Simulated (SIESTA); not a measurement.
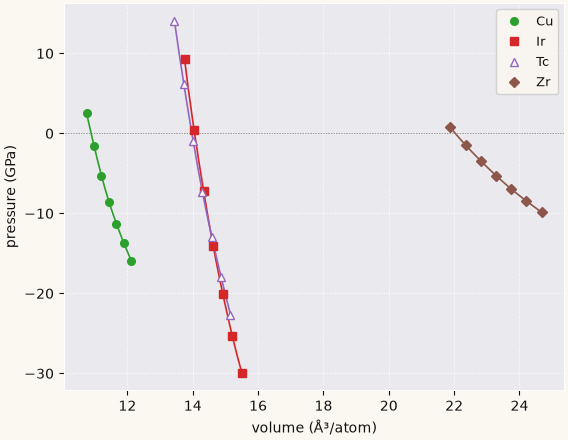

Plotted: pressure against volume, with one curve for each element, for Cu, Ir, Tc and Zr (all in space group P6_3/mmc (No. 194)).

Computed with SIESTA 5.4.2: DFT in numerical atomic orbitals with pseudopotentials, no spin polarisation; energies at scaled volumes of the given cell, shape and fractions fixed, counted from the fit's minimum, third-order Birch-Murnaghan fit. Level: LDA.

- occupations: Fermi–Dirac
- smearing width: 0.05 eV
- potentials: PseudoDojo 0.4 standard, converted to PSML, two zetas on semicore shells

Settings that differ: Cu: k mesh 12×12×7; Ir: k mesh 11×11×6; Tc: k mesh 11×11×6; Zr: k mesh 9×9×5.

The numbers behind the figure:

Cu:
```csv
volume (Å³/atom),pressure (GPa)
10.75,2.52
10.98,-1.54
11.21,-5.29
11.44,-8.54
11.66,-11.29
11.89,-13.73
12.12,-15.94
```

Ir:
```csv
volume (Å³/atom),pressure (GPa)
13.75,9.24
14.04,0.40
14.33,-7.24
14.63,-14.11
14.92,-20.05
15.21,-25.36
15.50,-29.92
```

Tc:
```csv
volume (Å³/atom),pressure (GPa)
13.44,14.07
13.73,6.22
14.01,-0.90
14.30,-7.36
14.58,-12.94
14.87,-17.99
15.16,-22.65
```

Zr:
```csv
volume (Å³/atom),pressure (GPa)
21.88,0.74
22.35,-1.46
22.82,-3.44
23.28,-5.27
23.75,-6.95
24.21,-8.46
24.68,-9.86
```

Note: mulliken charges mean little with such far-reaching orbitals; short basis over semicore shells (Cu, Ir); valence orbitals made in semicore potential (Ir); the atomic fractions, and in a volume scan the shape, are frozen while scaling, which makes layered, chain and framework solids too stiff.

Time and hardware: 4 timed runs behind this (LDA equation of state; inputs of 2 atoms) needed 5 to 20 min of wall time each, on one thread of Arm Neoverse V1 or Intel Xeon at 2.5 GHz (Skylake/Cascade Lake). The hosts were shared, so the times are rough.
